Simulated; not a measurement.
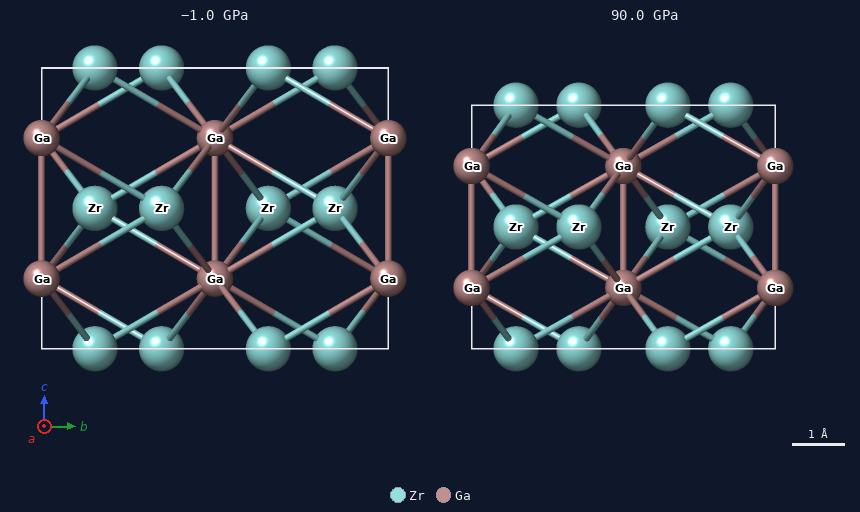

Solid Zr$_{2}$Ga (set up in I4/mcm), relaxed (cell and atoms) at several target pressures. The picture shows the first and the last member. The picture is a ball-and-stick view of the conventional cell (2 times the calculation's cell), seen along the a axis. Lengths and directions refer to the drawn axes.

Computed with an electronic-structure code: DFT r2SCAN, scalar-relativistic, plane waves, PAW. Settings: plane-wave cutoff 500 eV; k-point mesh 8 × 8 × 8 at −1.0 to 12.0, 10 × 10 × 10 at 25.0 to 90.0 GPa; occupations gaussian; smearing width 0.1 eV; no spin polarisation; cell and atoms relaxed; force threshold 0.008 eV/Å.

```
pressure (GPa)  volume (Å³/atom)  a (Å)  c (Å)
          −1.0            20.536  6.726  5.447
           0.0            20.348  6.704  5.432
           1.0            20.172  6.684  5.419
           4.0            19.682  6.624  5.382
          12.0            18.585  6.489  5.297
          25.0            17.249  6.324  5.175
          50.0                 ?      ?      ?
          90.0            13.661  5.890  4.725
```

One row is withheld. What does the calculation give there?

Answer. Murnaghan's form V = V₀(1 + B′P/B₀)^(−1/B′), with V₀ = 20.348 Å³ from the row at zero pressure, fits the other rows with B₀ = 116 GPa and B′ = 3.06 (largest miss 0.014 Å³). At 50.0 GPa it gives 20.348 × (1 + 3.06 × 50.0/116)^(−1/3.06) = 15.458 Å³ per atom. The calculation gives 15.482 Å³/atom (a = 6.101 Å, c = 4.992 Å). The estimate is 0.024 Å³/atom too low. From the first member to the last: Zr–Zr 3.421 → 2.926 Å, Zr–Zr 2.928 → 2.440 Å, Zr–Zr 3.603 → 3.188 Å.

The whole series:

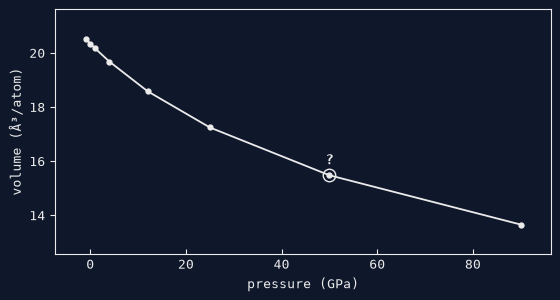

Whether another phase lies lower wasn't checked.

Cost: 8 of the runs behind this (inputs of 6 atoms) took 3.2 to 7.3 min of wall time each (median 3.7 min), on one thread of Arm Neoverse V1. Of these: r2SCAN cell relaxation, 3.3 min. Launch command: `dft run input.yaml --threads 1 --pin off --max-ram 2560MiB --backend cpu --events-out ev --progress --plain --runs-dir out`. The hosts were shared with other jobs. The program was a development build.
